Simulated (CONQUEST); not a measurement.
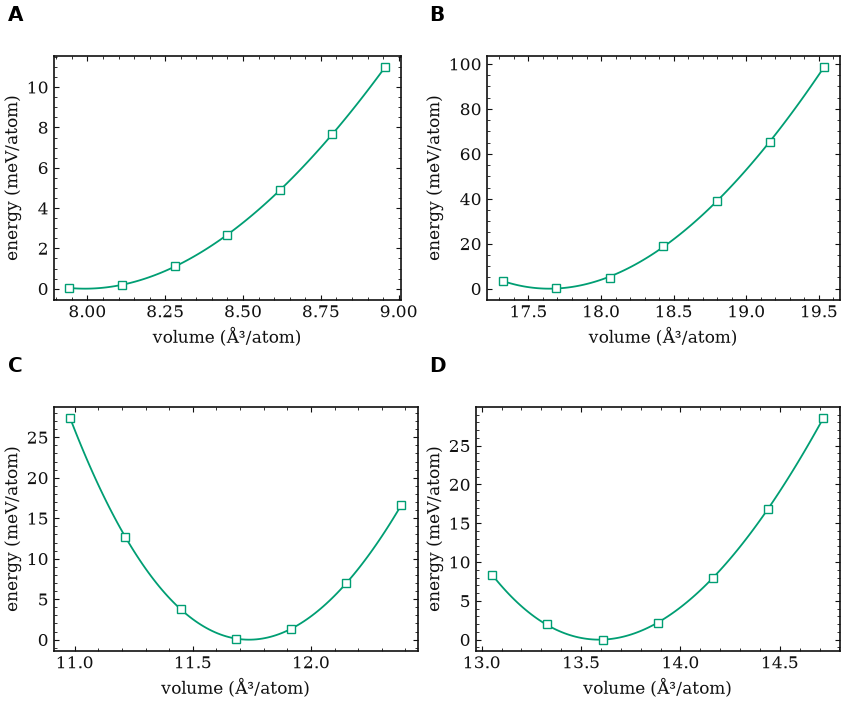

Each panel shows the energy against volume for one of these solids: BP, F-43m (No. 216); CaO, Fm-3m (No. 225); LiH, Fm-3m (No. 225); Nb, Im-3m (No. 229).

Computed with CONQUEST 1.3: DFT in numerical atomic orbitals with pseudopotentials, no spin polarisation; energies at scaled volumes of the given cell, shape and fractions fixed, counted from the fit's minimum, third-order Birch-Murnaghan fit. Level: PBEsol.

### Which panel belongs to which solid?

A is LiH (energy from 0.04 meV/atom to 10.98 meV/atom, V0 7.992 Å³/atom, B0 35.3 GPa); B is Nb (energy from 0.26 meV/atom to 98.58 meV/atom, V0 17.64 Å³/atom, B0 183 GPa); C is BP (energy from 0.13 meV/atom to 27.33 meV/atom, V0 11.74 Å³/atom, B0 163 GPa); D is CaO (energy from −0.01 meV/atom to 28.50 meV/atom, V0 13.59 Å³/atom, B0 115 GPa).

Run times: 4 timed runs behind this (PBEsol equation of state) needed 4.1 to 18 min of wall time each, on one thread of various AMD EPYC and Intel Xeon processors. The hosts were shared with other jobs.
